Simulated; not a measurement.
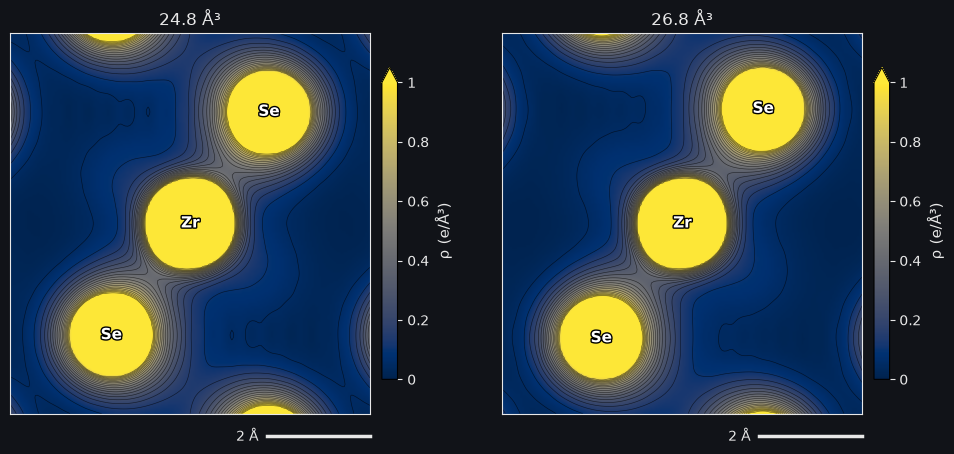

ZrSe$_{2}$. The valence charge density (pseudo) of cells scaled evenly to different volumes (given per atom above each panel), on the (110) plane of each (indices in the axes of the cell below), at one length scale and on one colour scale.

The calculation used Kohn-Sham DFT of a periodic cell, PBE with D3(BJ), built-in PAW.

The density is the valence pseudo-density of a PAW calculation; it isn't the true density close to the nuclei.

The largest cell:

```
Zr Se
1.0
     3.84798    0.00000    0.00000
    -1.92399    3.33245    0.00000
     0.00000    0.00000    6.27348
Zr Se
1 2
Direct
  0.00000 0.00000 0.00000
  0.66667 0.33333 0.75000
  0.33333 0.66667 0.25000
```

| volume (Å³/atom) | Zr–Se contact in the plane (Å) | ρ at its midpoint (e/Å³) | pressure (GPa) | gap on the mesh (eV) | 
| --- | --- | --- | --- | --- |
| 24.75 | 2.648 | 0.417 | 2.9 | 0.36 | 
| 26.30 | 2.702 | ? | ? | ? | 
| 26.82 | 2.719 | 0.377 | −3.4 | 0.45 | 

Q: Estimate the missing row, and compare with the calculation.

A: Over the known rows ln ρ falls by 1.42 per Å of Zr–Se distance (the line through the two), which gives 0.386 e/Å³ at 2.702 Å; the calculation gives 0.386 e/Å³. For the pressure, a straight line in volume between the neighbouring rows gives −1.8 GPa; the calculation gives −2.0. For the gap on the mesh, a straight line in volume between the neighbouring rows gives 0.43 eV; the calculation gives 0.43.

Timing: 3 timed runs behind this (PBE+D3(BJ) single point; inputs of 3 atoms) took 2.8 to 3.1 s of wall time each, on 2 threads of Arm Neoverse V2. Launch command: `dft run input.yaml --threads 2 --pin off --max-ram 5120MiB --backend cpu --events-out ev --progress --plain --runs-dir out`. The hosts were shared, and the program was a development build.
